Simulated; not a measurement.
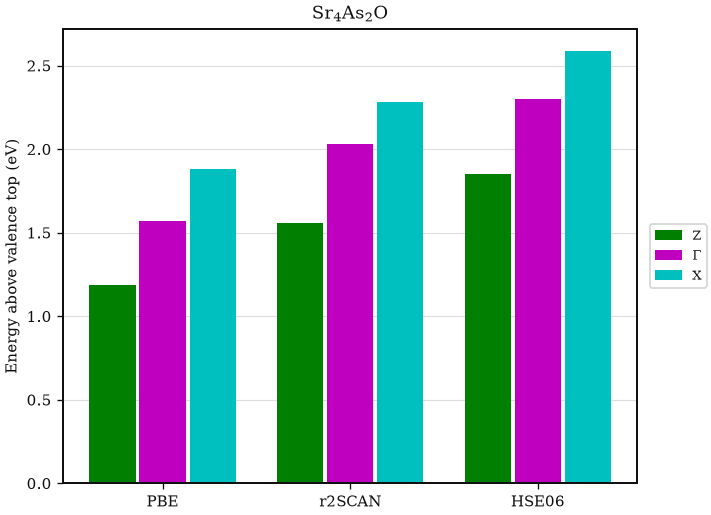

Lowest conduction level at each named k point, counted from the valence-band top at Γ, by several methods on one cell of Sr₄As₂O, space group I4/mmm (No. 139), 7 atoms in the primitive cell, relaxed with r2SCAN; a = 4.848 Å, c = 16.356 Å (tetragonal axes). All runs are without spin-orbit coupling and carry no moments. In reduced coordinates of the cell that was run, Z is (0.5, 0.5, −0.5) and X is (−0.5, 0.5, 0).

| method | program | Z (eV) | Γ (eV) | X (eV) |
| --- | --- | --- | --- | --- |
| PBE | unnamed code | 1.19 | 1.57 | 1.88 |
| r2SCAN | unnamed code | 1.56 | 2.03 | 2.28 |
| HSE06 | unnamed code | 1.85 | 2.30 | 2.59 |

### What does PBE0 give? It was run as: PBE0, built-in PAW set, 4×4×4 k mesh, 420 eV cutoff, fixed occupations.

PBE0 keeps the long-range exact exchange that HSE06 screens off, so it lies above HSE06, here by 0.64 eV at Z. PBE0 gives 2.49 eV at Z, 2.92 eV at Γ and 3.25 eV at X, which is +1.30 eV from PBE at Z.

### Does PBE0 shift these levels rigidly from PBE?

The shifts are +1.30 eV at Z, +1.35 eV at Γ and +1.37 eV at X, and at points that aren't plotted +1.47 eV (N), +1.40 eV (P), +1.46 eV (Σ) and +1.37 eV (Y): over the named points that both runs hold, a spread of 0.17 eV on a mean of 1.39 eV, so one shift describes them well.

### How do the methods rank at Z?

From low to high: PBE 1.19, r2SCAN 1.56, HSE06 1.85, PBE0 2.49 eV.

Settings. PBE: built-in PAW set, 8×8×8 k mesh, 420 eV cutoff, Fermi-Dirac smearing of 0.02 eV. r2SCAN: built-in PAW set, 8×8×8 k mesh, 500 eV cutoff, fixed occupations. HSE06: built-in PAW set, 4×4×4 k mesh, 420 eV cutoff, fixed occupations.

Spin-orbit coupling is left out, which matters for As. The cell comes from a database of computed structures, and whether it is the stable form of this composition wasn't checked. r2SCAN, HSE06 and PBE0: the PAW data sets were made with another functional. LDA, GGA and most meta-GGA functionals understate gaps. HSE06 and PBE0: the k mesh is coarse, so the values aren't converged, least of all with exact exchange. In reduced coordinates of the cell that was run, N is (0, 0.5, −0.5), P is (−0.25, 0.75, −0.25), Σ is (−0.272, 0.272, −0.272) and Y is (−0.5, 0.5, −0.044).

Wall times with 7 atoms in the input: PBE band structure, 18 s; r2SCAN single point, 25 s; PBE0 single point, 3.4 min; HSE06 single point, 3.4 min. They ran on 4 threads of Arm Neoverse V1. Launch command: `dft run input.yaml --threads 4 --pin off --max-ram 5529MiB --backend cpu --events-out ev --progress --plain --runs-dir out`. Each time covers all that its run computed. The hosts were shared, and the program was a development build.
